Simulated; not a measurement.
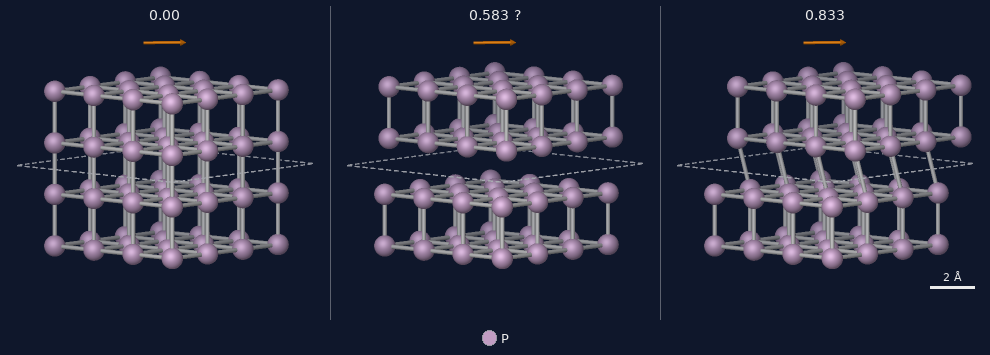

A crystal of P (P2/m): the crystal above a cut along the (0 0 1) plane of the conventional cell (between a plane of P below and one of P above, 2.41 Å apart) is slid rigidly by fractions of an in-plane lattice vector 3.46 Å long (a generalised stacking fault). One cut stands in each cell, which starts 9.6 Å high; nothing is relaxed, and the dashed outline marks the cut, the arrow on top the direction of slip. The picture is a ball-and-stick view of the layers on both sides of the cut, seen from the side, nearly along the cut plane.

Level of theory: DFT r2SCAN, scalar-relativistic, plane waves, PAW. (plane-wave cutoff 500 eV; k-point mesh 24 × 24 × 6; occupations gaussian; smearing width 0.15 eV; no spin polarisation). Energies (free energies at the smearing named) are counted from the relaxed crystal.

| slip (fraction of the lattice vector) | γ (mJ/m²) |
| --- | --- |
| 0.0000 | 0 |
| 0.0833 | 130 |
| 0.1667 | 491 |
| 0.2500 | 959 |
| 0.3333 | 1348 |
| 0.4167 | 1545 |
| 0.5000 | 1595 |
| 0.5833 | ? |
| 0.6667 | 1346 |
| 0.8333 | 485 |

> Fill in the missing row.

A straight line between the two neighbours gives 1471 mJ/m². A cubic through the four nearest rows (0.4167, 0.5000, 0.6667, 0.8333) gives, with Lagrange weights, (−0.2002)(1545) + (0.7505)(1595) + (0.4997)(1346) + (−0.0500)(485) = 1536 mJ/m². The calculation gives 1548 mJ/m², so the cubic is 12 mJ/m² too low and the straight line 77 mJ/m² too low, as the curve bends downwards here.

The whole profile:

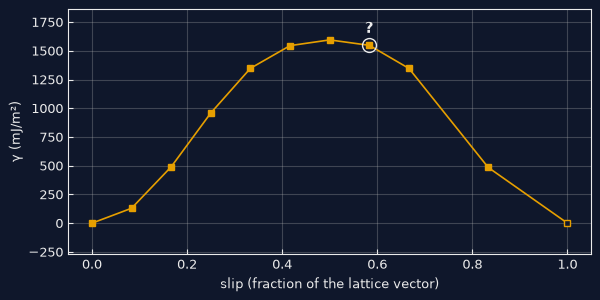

Timing: 10 of the runs behind this (r2SCAN single point; inputs of 4 atoms) took 15 to 41 s of wall time each (median 32 s), on 2 threads of AMD EPYC 9R45 (Zen 5). Launch command: `dft run input.yaml --threads 2 --pin off --max-ram 5120MiB --backend cpu --events-out ev --progress --plain --runs-dir out`. The hosts were shared with other jobs. The program was a development build.
